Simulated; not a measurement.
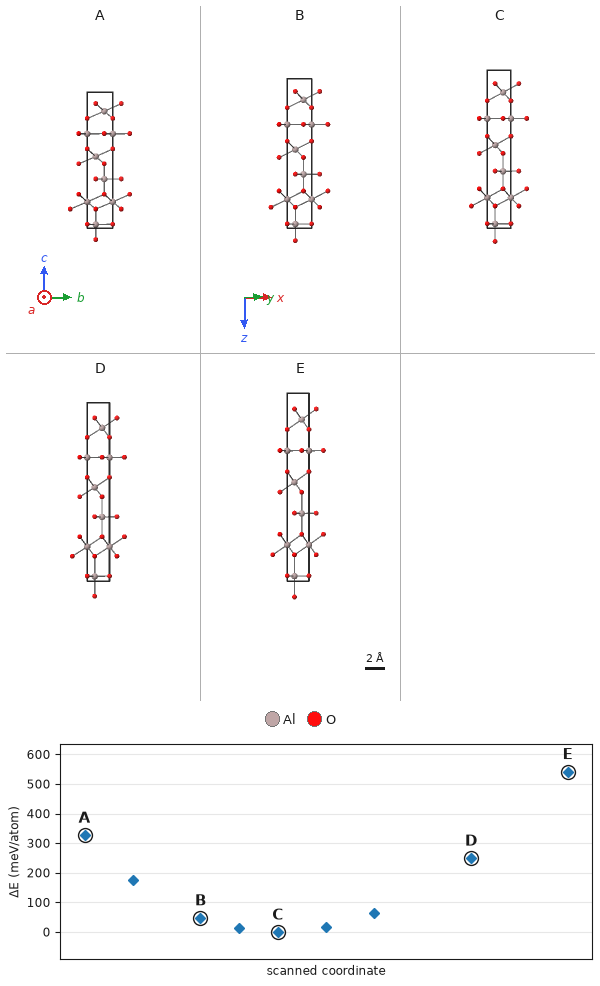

A scan of solid Al2O3 (R3m) along one coordinate. x, y and z are the Cartesian axes of the input. The picture is a ball-and-stick view of the conventional cell (3 times the calculation's cell), seen along the a axis. Lengths and directions refer to the drawn axes.

Theory: DFT r2SCAN, scalar-relativistic, plane waves, PAW. Settings: plane-wave cutoff 500 eV; k-point mesh 12 × 12 × 12; occupations fermi dirac; smearing width 0.1 eV; no spin polarisation. Energies (free energies at the smearing named) are counted from the cell as listed in its source, which wasn't relaxed.

### Which coordinate changes from frame to frame?

The ratio of the cell's length along z to its lengths across, counted as 1 for the reference, is changed at fixed volume (a c/a path), with the atoms kept at their fractional coordinates. In the frames the relative ratio is 0.80 (A), 0.92 (B), 1.00 (C), 1.20 (D), 1.30 (E). The lowest computed point lies at the relative ratio 1.00 (0 meV/atom). The unrelaxed reference is under a pressure of 0.7 GPa. The distortion keeps the space group R3m. At the relative ratio 1.30 the cell of the drawing goes a 3.002 → 2.750 Å, b 3.002 → 2.750 Å, c 17.300 → 20.607 Å.

Run times: 9 of the runs behind this (r2SCAN single point; inputs of 5 atoms) took 32 to 39 s of wall time each (median 36 s), on one thread of AMD EPYC 7R43 (Zen 3). Launch command: `dft run input.yaml --threads 1 --pin off --max-ram 2560MiB --backend cpu --events-out ev --progress --plain --runs-dir out`. The hosts were shared with other jobs. The program was a development build.
